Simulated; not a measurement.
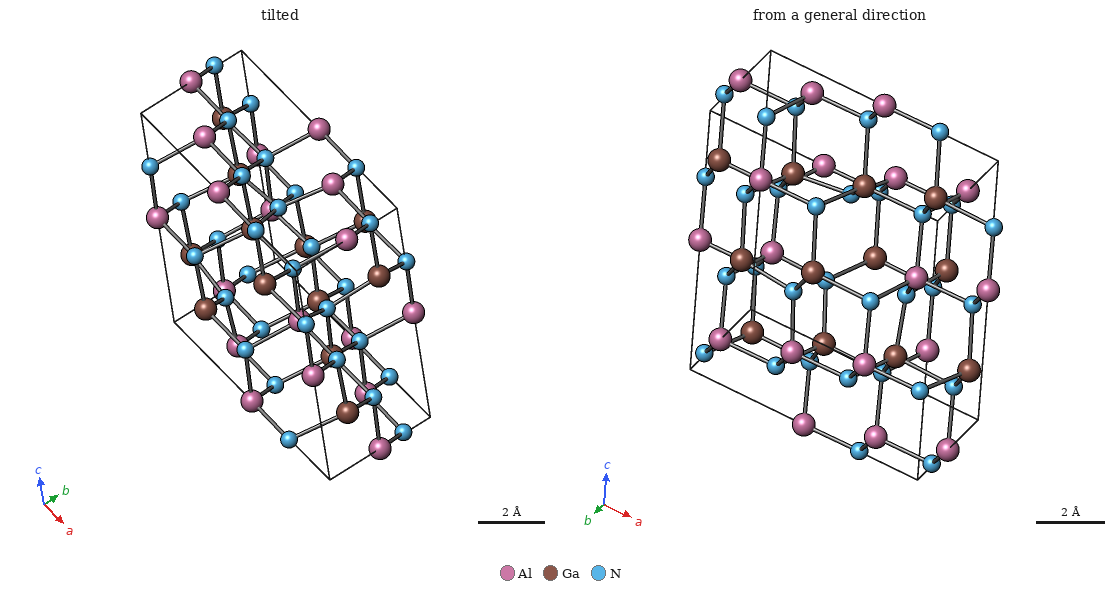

The figure gives a ball-and-stick picture of the atoms, viewed slightly off an axis and from a general direction. The wireframe shows the supercell. The host is AlGaN2, in a cell of 32 sites, and the cell carries a charge of -2.

> Which defect is modelled here, and what are its neighbours?

An aluminium vacancy. Around the empty site lie four N at about 2.1 Å.

Calculation details: DFT PBE, scalar-relativistic, plane waves, PAW; a kinetic-energy cutoff of 420 eV, a 2×2×2 mesh of k-points, Gaussian smearing of 0.01 eV, collinear spins.

> Does the calculation give a net moment?

Yes, 1.0 μB in the cell.

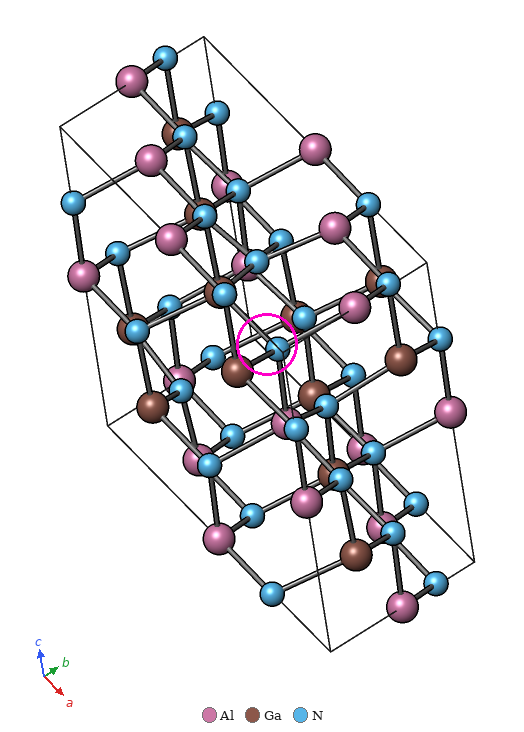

The same cell with a ring at the defect's site.

The atoms were relaxed in the host's cell with DFT PBE, scalar-relativistic, plane waves, PAW.

Time and hardware: the PBE relaxation behind this (31 atoms in its input) took 78 s of wall time on 4 threads of Intel Xeon at 2.5 GHz (Skylake/Cascade Lake), with a peak memory of 1.3 GiB. The machine was shared, so the time is rough. The program was a development build.
